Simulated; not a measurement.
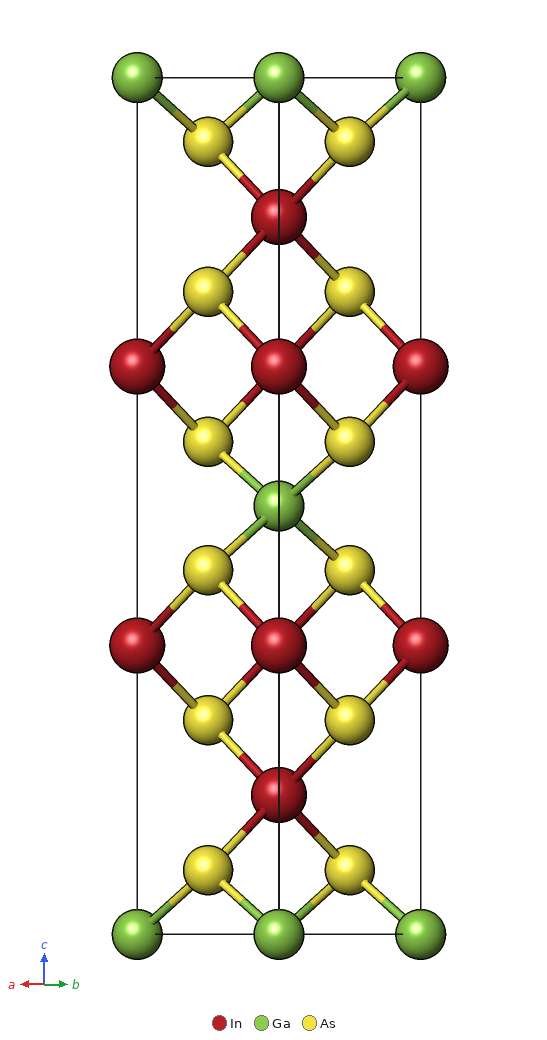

The figure gives a ball-and-stick picture of the atoms, viewed along [110]. One conventional unit cell is outlined, and atoms on its boundary appear in each equivalent place.

Cell: a = 4.206 Å, b = 4.206 Å, c = 17.982 Å, α = 90.00°, β = 90.00°, γ = 90.00°.

Bonds shown: As–Ga up to 3.13 Å, As–In up to 3.31 Å (cut-off distances).

The composition is In₂GaAs₃.

Lattice type?

Answer. Body-centred tetragonal.

Give the coordination environment of Ga.

Answer. Each Ga has four As in a tetrahedral arrangement at about 2.5 Å.

Describe the connectivity.

Answer. The bonds build a three-dimensional framework.

Provenance: a structure listed in the Materials Project. Earlier steps of the study, as a rule a relaxation of our own, may have changed the cell and positions, so they can lie some per cent off the listed ones. It was the input of a calculation with the program.

The r2SCAN single point behind this (12 atoms in its input) needed 1.9 min of wall time on one thread of Intel Xeon Platinum 8375C (Ice Lake), with a peak memory of 1.6 GiB. The host was shared, so the time is rough. The program was a development build.
